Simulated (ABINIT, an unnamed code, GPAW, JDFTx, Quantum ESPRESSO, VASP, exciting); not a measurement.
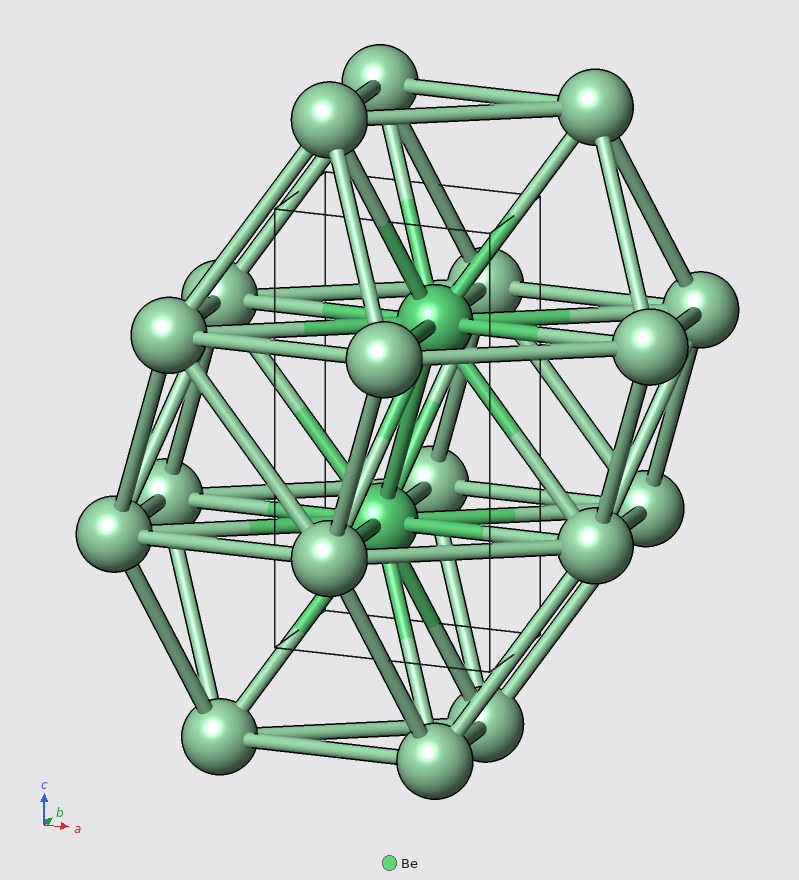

Be, hexagonal close-packed (Mg type), space group P6₃/mmc (No. 194), a = 2.285 Å, b = 2.285 Å, c = 3.584 Å, α = 90.00°, β = 90.00°, γ = 120.00° (8.11 Å³/atom). View slightly off an axis, drawn as a ball-and-stick model. Atoms at the boundary of the conventional unit cell (the box) are drawn once for each face, edge or corner they touch. Neighbours across the faces are drawn wherever a bond reaches them, in fainter colours. The cell is a structure as deposited in the Crystallography Open Database.

The cell was scaled uniformly, at fixed shape and fractional positions, in eight programs or potential sets. Alike in all runs: functional PBE; k mesh 13 × 13 × 8 on the run's cell of 2 atoms; occupations fermi-dirac, width 0.05 eV; no spin polarisation; no spin-orbit coupling.

Energies from GPAW (PAW data 1.2.1):

| volume (Å³/atom) | E − E(lowest point) (meV/atom) |
| --- | --- |
| 7.619 | 7.96 |
| 7.781 | 2.54 |
| 7.943 | 0.00 |
| 8.105 | 0.09 |
| 8.268 | 2.58 |
| 8.430 | 7.29 |
| 8.592 | 14.01 |

> Fit a third-order Birch-Murnaghan equation of state to these points.

V0 = 8.02 Å³/atom, B0 = 123 GPa and B0′ = 3.3. V0 lies 1.1 % below the volume of the cell as given.

The same fit in all programs:

| program | V0 (Å³/atom) | B0 (GPa) | B0′ |
| --- | --- | --- | --- |
| GPAW (PAW data 1.2.1) | 8.02 | 123 | 3.3 |
| unnamed code (unnamed-code PAW soft_1) | 7.91 | 123 | 3.3 |
| unnamed-code LAPW (all-electron) | 7.91 | 123 | 3.3 |
| JDFTx (PseudoDojo 0.5 standard) | 7.97 | 124 | 3.3 |
| VASP (PBE potentials, release 64 Be) | 7.93 | 123 | 3.3 |
| ABINIT (JTH PAW PBE v2.0) | 7.91 | 124 | 3.4 |
| exciting (all-electron) | ? | ? | ? |
| Quantum ESPRESSO (SSSP 1.3 efficiency) | 7.95 | 123 | 3.3 |

> Estimate the row of exciting (all-electron).

V0 = 7.93 Å³/atom, B0 = 123 GPa and B0′ = 3.2. The other rows span 7.91 to 8.02 Å³/atom and 123 to 124 GPa.

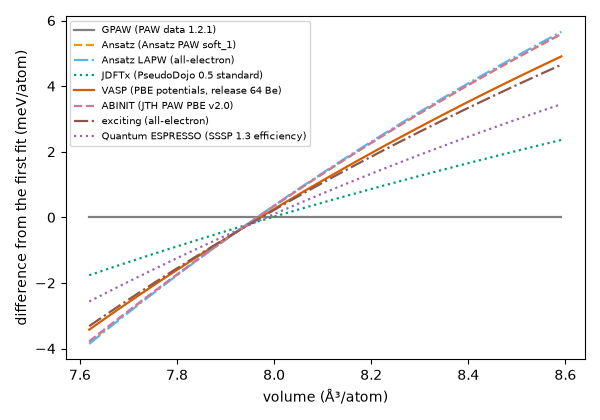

Each fitted curve, counted from its own minimum, less that of GPAW (PAW data 1.2.1). With one functional throughout, the spread comes from potentials, basis sets and numerical settings; B0′ is uncertain by a few tenths over so narrow a range.

Caveat: the cell was scaled at fixed shape and fractional positions, which overstates the stiffness of a crystal with free parameters, most of all of layers and chains.

Wall time of the runs with 2 atoms in the input, where recorded: PBE equation of state in the unnamed code (2 runs), 4.3 to 29 s each on one thread. The times give a sense of scale. The hosts were shared, so the times are rough. The unnamed code was a development build. The version of Quantum ESPRESSO was 7.5.
